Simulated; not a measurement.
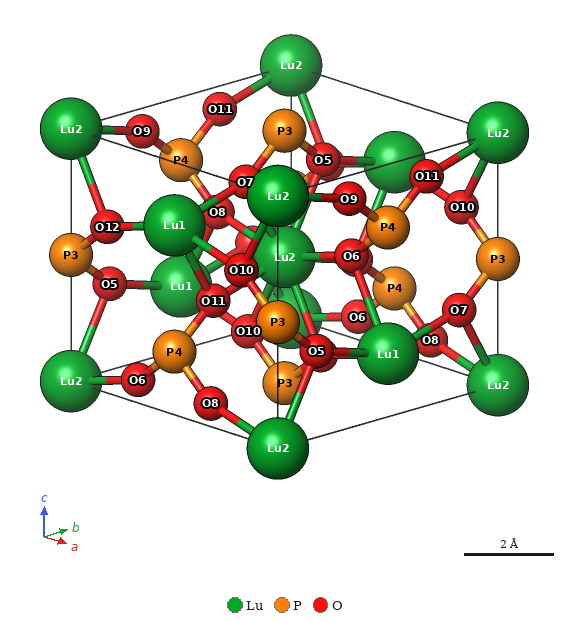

Figure 1. The structure as given in the input (ball-and-stick view of the cell 2 times as large as that of the calculation, set on its symmetry axes, seen at an oblique angle; atoms are numbered from 1 in the order of the input).

Field-gradient calculation of LuPO4 (charge −1) (part 1 of 2)

The run: field-gradient calculation of LuPO4 (I4₁/amd, 12 atoms in the cell, total charge −1). Method and program: DFT, PBE, plane waves, PAW, no spin polarisation.

The structure derives from an entry of the Crystallography Open Database. Figures and captions count atoms from 1; the log counts them from 0 in places.

Input:
```yaml
crystal:
  lattice:
    - [-3.41245, 3.41245, 2.9966]
    - [3.41245, -3.41245, 2.9966]
    - [3.41245, 3.41245, -2.9966]
  atoms:
    - { symbol: Lu, position: [0.75, 0.25, 0.5] }
    - { symbol: Lu, position: [0.0, 0.0, 0.0] }
    - { symbol: P, position: [0.5, 0.5, 0.0] }
    - { symbol: P, position: [0.25, 0.75, 0.5] }
    - { symbol: O, position: [0.5177, 0.3417, 0.176] }
    - { symbol: O, position: [0.0917, 0.4157, 0.324] }
    - { symbol: O, position: [0.1657, 0.3417, 0.824] }
    - { symbol: O, position: [0.0917, 0.7677, 0.676] }
    - { symbol: O, position: [0.2323, 0.9083, 0.324] }
    - { symbol: O, position: [0.6583, 0.4823, 0.824] }
    - { symbol: O, position: [0.5843, 0.9083, 0.676] }
    - { symbol: O, position: [0.6583, 0.8343, 0.176] }
kpoints:
  mp_grid: { grid: [5, 5, 5] }
scf:
  occupations: { method: fermi_dirac, width: 0.02 }
hamiltonian:
  xc: pbe
  pseudopotentials: { kind: paw }
output:
  forces: true
  stress: true
  populations: true
  efg:
    quadrupole_moments_barn: { Lu: 3.49, O: -0.02558 }
    contact_densities: true
  write_density: true
  write_potential: true
  elf: true
  volumetric_format: npy
total_charge: -1
```

Hardware: 1 thread of Arm Neoverse V1, 24 GiB of memory available, shared host.

Launch command:
```bash
dft run input.yaml --threads 1 --pin off --max-ram 2560MiB --backend cpu --events-out ev --progress --plain --runs-dir out
```

What the program printed:
```
Lu: projections on atomic orbitals take those of the free atom [Kr 4d10] 4f14 5s2 5p6 5d1 6s2, of charge +0.00 (hamiltonian.pseudopotentials.projection_atoms); the dataset's partial waves leave at most 5.1e-5 of an orbital's norm unspanned inside its sphere
Lu: output.efg is read without spin–orbit coupling, which moves field gradients at and beside such atoms by some per cent and up to a factor of two; PAW files take it under magnetization.noncollinear and magnetization.spin_orbit
Engine: dft, aarch64-unknown-linux-gnu
Pseudopotentials: kind: paw
Pseudopotential: Lu, paw, valence charge 25, recommended cutoff 420 eV (normal), Lu.paw
Pseudopotential: P, paw, valence charge 5, recommended cutoff 420 eV (normal), P.paw
Pseudopotential: O, paw, valence charge 6, recommended cutoff 420 eV (normal), O.paw
Functional definition: PBE
  parameter kappa = 0.804
  parameter beta = 0.06672455060314922
  exchange = pbe_x(kappa = kappa, mu = beta*pi^2/3)
  correlation = pbe_c(beta = beta)
Crystal: 12 atoms, lattice volume = 139.579 Å³
Basis set: ecut = 420 eV, 2783 PW (Γ), exchange–correlation on 80×80×80 points (8 copies of the dense FFT grid, shifted against one another)
Bands: 67, of which v1, the nominal top of the filled ones, is band 55 counted from 1 (54 counted from 0)
Symmetry: 16 space group operations
Space group: I41/amd (ITA 141), of the structure as read, at distance tolerance 5.2e-5 Å
k-points: 18 of 125
Non-local potential: Lu, projectors of the file, l = 0: 3, l = 1: 2, l = 2: 2, l = 3: 3
Non-local potential: P, projectors of the file, l = 0: 2, l = 1: 2, l = 2: 2
Non-local potential: O, projectors of the file, l = 0: 2, l = 1: 2, l = 2: 1
PAW form: soft (Blöchl's): semilocal exchange-correlation on the pseudo side does not see the compensation charge
PAW one-centre angular grid: Lu, 590 points (default); XC on 64 Gauss nodes
PAW one-centre angular grid: P, 110 points (default); XC on 64 Gauss nodes
PAW one-centre angular grid: O, 110 points (default); XC on 64 Gauss nodes
Initial density: superposition of atomic densities (neutral atoms scaled as one to the charged cell's electrons: chi_scale 0, normalization atom), corrected by the library's trained network
Initial wavefunctions: pseudopotential atomic-orbital guess
Functional: x = pbe(κ = 0.804, μ = 0.2195149727645171), c = pbe(β = 0.06672455060314922)
SCF iter   1: F=—  HF=-35517.306078 eV  |F-HF|=—  |Δ(HF+E_count)|=         —  Δρ=4.42e-2  dr2=2.19e0  ethr=1.77e-3  ⟨swp⟩=7.8  Hψ=5999  notcnv=0  defer=8
preconditioner: auto → LDOS  [metal: Δε(μ)=0.026 eV  Ē_g=15.309 eV  σ=0.020 eV  W_gap=0.31  n_scr=46 (ndim 8)  ℏωp=32.2 eV  f_vac=0.081  D(μ)=5.98/eV (n_scr^D=46)  β→1.0]
SCF iter   2: F=—  HF=-35517.690059 eV  |F-HF|=—  |Δ(HF+E_count)|=   3.84e-1  Δρ=4.19e-2  dr2=1.39e0  ethr=1.77e-3  ⟨swp⟩=4.0  Hψ=3337  notcnv=0  defer=75
SCF iter   3: F=—  HF=-35516.503366 eV  |F-HF|=—  |Δ(HF+E_count)|=    1.19e0  Δρ=7.98e-3  dr2=6.14e-2  ethr=1.27e-3  ⟨swp⟩=3.3  Hψ=2968  notcnv=0  defer=80
SCF iter   4: F=—  HF=-35516.490742 eV  |F-HF|=—  |Δ(HF+E_count)|=   1.26e-2  Δρ=3.20e-3  dr2=2.19e-2  ethr=5.63e-5  ⟨swp⟩=2.8  Hψ=2200  notcnv=0  defer=82
SCF iter   5: F=—  HF=-35516.494753 eV  |F-HF|=—  |Δ(HF+E_count)|=   4.01e-3  Δρ=2.65e-3  dr2=1.06e-2  ethr=2.01e-5  ⟨swp⟩=2.5  Hψ=2273  notcnv=0  defer=82
SCF iter   6: F=—  HF=-35516.491689 eV  |F-HF|=—  |Δ(HF+E_count)|=   3.06e-3  Δρ=8.56e-4  dr2=1.61e-3  ethr=9.72e-6  ⟨swp⟩=2.6  Hψ=1980  notcnv=0  defer=82
SCF iter   7: F=—  HF=-35516.491697 eV  |F-HF|=—  |Δ(HF+E_count)|=   8.52e-6  Δρ=2.57e-4  dr2=1.18e-4  ethr=1.48e-6  ⟨swp⟩=2.6  Hψ=2320  notcnv=0  defer=77
SCF iter   8: F=—  HF=-35516.491672 eV  |F-HF|=—  |Δ(HF+E_count)|=   2.53e-5  Δρ=4.86e-5  dr2=3.84e-6  ethr=1.08e-7  ⟨swp⟩=2.2  Hψ=2092  notcnv=0  defer=77
SCF iter   9: F=—  HF=-35516.491718 eV  |F-HF|=—  |Δ(HF+E_count)|=   4.62e-5  Δρ=1.79e-5  dr2=3.88e-7  ethr=3.52e-9  ⟨swp⟩=2.3  Hψ=2172  notcnv=0  defer=77
SCF iter  10: F=-35516.491718 eV  HF=-35516.491718 eV  |F-HF|=4.74e-9  |Δ(HF+E_count)|=   1.08e-7  Δρ=3.96e-6  dr2=2.06e-8  ethr=9.17e-11  ⟨swp⟩=19.4  Hψ=11350  notcnv=0
SCF 1 converged in 10 iterations: F = -35516.491718 eV  dr2 = 2.06e-8
  Residual-converged pass: ⟨swp⟩=1.0  Hψ=1278  notcnv=0  max |occ|·‖R‖ = 7.0e-9 eV (tolerance 1.0e-8 eV)  dr2=2.06e-8  dr2_onsite=8.64e-10  max |Δocc| = 5.7e-11
  greatest PAW one-centre occupation: 0.998 electrons in one spin orbital (limit 2), on the Lu atom at site 1 (counted from 0), in its partial waves of l = 0
```

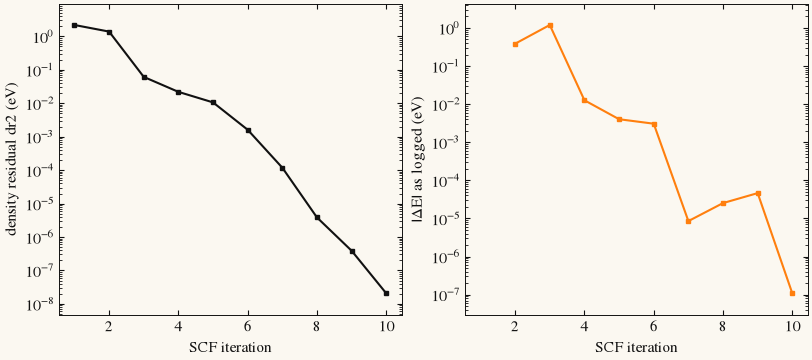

Figure 2. Convergence of the self-consistent field: density residual dr2 and size of the energy change against the SCF iteration. The residual falls at every step.

```
SCF converged after 10 iterations
Free energy (F): -35516.491718 eV
Harris-Foulkes:  -35516.491718 eV  (|F-HF|=4.74e-9)
Internal energy: -35516.484072 eV  (E = F + TS)
E sigma→0 (E₀):  -35516.487895 eV
Entropy (-TS):   -0.007646 eV (-0.637 meV/atom)
Fermi energy:    14.981308 eV
--- Per-component energies (eV) ---
  E_band       = -74.117597
  E_kinetic    = 2445.764385
  E_local      = -17672.435184  (includes V_loc(G=0)·N_el)
  E_nonlocal   = 1605.206781
  E_hartree    = 7285.944480
  E_xc         = -1171.003561
  E_vxc        = -1419.539690  (∫ρ·V_xc dr)
  E_paw        = -17159.343025  (= ΣΔE_a)
  E_vpaw       = 394.976927  (= ΣTr[D̂ρ^β])
  E_aug_tail   = 0.020347  (compensation charges beyond the density's cutoff)
  E_ewald      = -10850.638296
  E_smearing   = -0.007646  (= −TS)
  E_closure    = -0.000000  (closes the sum)
  E_deformation_potential = -17.628948  (in the stress; not in F)
  Σ components = -35516.491718   (vs F -35516.491718, Δ=0.00e0)
--- Forces (eV/Å), atoms counted from 1 ---
  atom   1  Lu     0.00000000    -0.00000000     0.00000000
  atom   2  Lu     0.00000000     0.00000000     0.00000000
  atom   3  P      0.00000000     0.00000000     0.00000000
  atom   4  P     -0.00000000     0.00000000     0.00000000
  atom   5  O      0.00000000     0.68281461    -0.74355717
  atom   6  O     -0.68281461    -0.00000000    -0.74355717
  atom   7  O      0.00000000    -0.68281461    -0.74355717
  atom   8  O      0.68281461     0.00000000    -0.74355717
  atom   9  O     -0.00000000    -0.68281461     0.74355717
  atom  10  O     -0.68281461    -0.00000000     0.74355717
  atom  11  O      0.00000000     0.68281461     0.74355717
  atom  12  O      0.68281461     0.00000000     0.74355717
  max |Σ_I F_I| component: 1.11e-15 eV/Å
--- Stress (GPa, compression-positive) ---
        5.444668       0.000000       0.000000
        0.000000       5.444668       0.000000
       -0.000000       0.000000       8.293293
  P = ⅓ Tr σ = 6.3942 GPa (63.942 kbar)
--- PAW observables at the nuclei: V_zz in 10²¹ V/m², potentials from the cell's mean, atoms counted from 1 ---
  atom   1  Lu V_zz =    +3.590722   η = 0.0000   by run symmetry: allowed   C_q = +303.0132 MHz
            electrostatic potential = -13866.786895 V   contact ρ = 6964792.656732 e/Å³
  atom   2  Lu V_zz =    +3.590722   η = 0.0000   by run symmetry: allowed   C_q = +303.0132 MHz
            electrostatic potential = -13866.786895 V   contact ρ = 6964792.656732 e/Å³
  atom   3  P  V_zz =    +0.115335   η = 0.0000   by run symmetry: allowed
            electrostatic potential = -1493.727310 V   contact ρ = 16007.669489 e/Å³
  atom   4  P  V_zz =    +0.115335   η = 0.0000   by run symmetry: allowed
            electrostatic potential = -1493.727310 V   contact ρ = 16007.669489 e/Å³
  atom   5  O  V_zz =    +8.639062   η = 0.2657   by run symmetry: allowed   C_q = -5.3434 MHz
            electrostatic potential = -625.082830 V   contact ρ = 2156.086134 e/Å³
  atom   6  O  V_zz =    +8.639062   η = 0.2657   by run symmetry: allowed   C_q = -5.3434 MHz
            electrostatic potential = -625.082830 V   contact ρ = 2156.086134 e/Å³
  atom   7  O  V_zz =    +8.639062   η = 0.2657   by run symmetry: allowed   C_q = -5.3434 MHz
            electrostatic potential = -625.082830 V   contact ρ = 2156.086134 e/Å³
  atom   8  O  V_zz =    +8.639062   η = 0.2657   by run symmetry: allowed   C_q = -5.3434 MHz
            electrostatic potential = -625.082830 V   contact ρ = 2156.086134 e/Å³
  atom   9  O  V_zz =    +8.639062   η = 0.2657   by run symmetry: allowed   C_q = -5.3434 MHz
            electrostatic potential = -625.082830 V   contact ρ = 2156.086134 e/Å³
  atom  10  O  V_zz =    +8.639062   η = 0.2657   by run symmetry: allowed   C_q = -5.3434 MHz
            electrostatic potential = -625.082830 V   contact ρ = 2156.086134 e/Å³
  atom  11  O  V_zz =    +8.639062   η = 0.2657   by run symmetry: allowed   C_q = -5.3434 MHz
            electrostatic potential = -625.082830 V   contact ρ = 2156.086134 e/Å³
  atom  12  O  V_zz =    +8.639062   η = 0.2657   by run symmetry: allowed   C_q = -5.3434 MHz
            electrostatic potential = -625.082830 V   contact ρ = 2156.086134 e/Å³
--- Band table (eV; the first three rows and the last of 18) ---
  k-point 0: bands = ["-44.5860", "-44.5771", "-15.6466", "-15.5730", "-15.5418", "-15.5418", "-15.3092", "-15.3092", "-12.3933", "-11.8679", "-9.5055", "-9.4827", "-9.2358", "-9.2358", "-9.0855", "-9.0855", "-0.0824", "1.1179", "2.3892", "2.6770", "2.6770", "3.2213", "3.6855", "3.6855", "4.0891", "4.5558", "5.1137", "5.2739", "5.3839", "5.3839", "6.3167", "6.3167", "6.6463", "6.6463", "6.6621", "6.6621", "6.6847", "6.6949", "6.7443", "6.7815", "6.8443", "6.9118", "6.9191", "6.9535", "6.9535", "7.1879", "7.3256", "7.3256", "7.5522", "7.5522", "7.8461", "7.8804", "7.8804", "8.2549", "14.2649", "15.0456", "15.9874", "15.9874", "16.0824", "16.1671", "16.4768", "16.4768", "16.9078", "17.1362", "17.9423", "18.4962", "18.6622"]
  k-point 1: bands = ["-44.5852", "-44.5780", "-15.6665", "-15.5966", "-15.5279", "-15.4924", "-15.3425", "-15.3145", "-12.3008", "-11.8771", "-9.4697", "-9.4681", "-9.2821", "-9.2593", "-9.1607", "-9.1201", "0.1605", "1.2093", "2.5445", "2.6109", "2.6591", "3.3415", "3.4666", "3.4697", "4.2754", "4.6940", "5.1517", "5.3354", "5.3625", "5.4119", "6.2540", "6.3770", "6.5513", "6.5837", "6.5926", "6.6478", "6.6833", "6.7027", "6.7660", "6.7823", "6.7979", "6.8390", "6.8865", "6.9094", "6.9367", "7.1126", "7.1441", "7.2127", "7.5014", "7.5661", "7.8546", "7.8800", "7.8884", "8.1494", "14.7946", "14.8177", "15.7327", "15.9269", "16.0483", "16.1673", "16.2387", "16.8403", "17.1345", "17.7232", "18.2147", "18.3679", "18.5289"]
  k-point 2: bands = ["-44.5830", "-44.5802", "-15.6719", "-15.6423", "-15.4849", "-15.4158", "-15.4100", "-15.3448", "-12.1000", "-11.9388", "-9.4278", "-9.4035", "-9.3446", "-9.2986", "-9.2886", "-9.2099", "0.7400", "1.2183", "2.5959", "2.7705", "2.9257", "2.9730", "3.0882", "3.3118", "4.6356", "4.8950", "5.0330", "5.4941", "5.6380", "5.7276", "5.7691", "6.3207", "6.3992", "6.4371", "6.5477", "6.5753", "6.6066", "6.6363", "6.6928", "6.7858", "6.7915", "6.8466", "6.8541", "6.8874", "6.9133", "6.9191", "6.9452", "6.9580", "7.6206", "7.6704", "7.7778", "7.8152", "7.9079", "7.9705", "14.7368", "15.0723", "15.8547", "15.9259", "15.9999", "16.1537", "16.3578", "17.2167", "17.4450", "18.1308", "18.2155", "18.2378", "18.9359"]
```

Cost: the run behind this (12 atoms in its input) took 26 s on one thread of Arm Neoverse V1. The machine was shared, and the program was a development build.
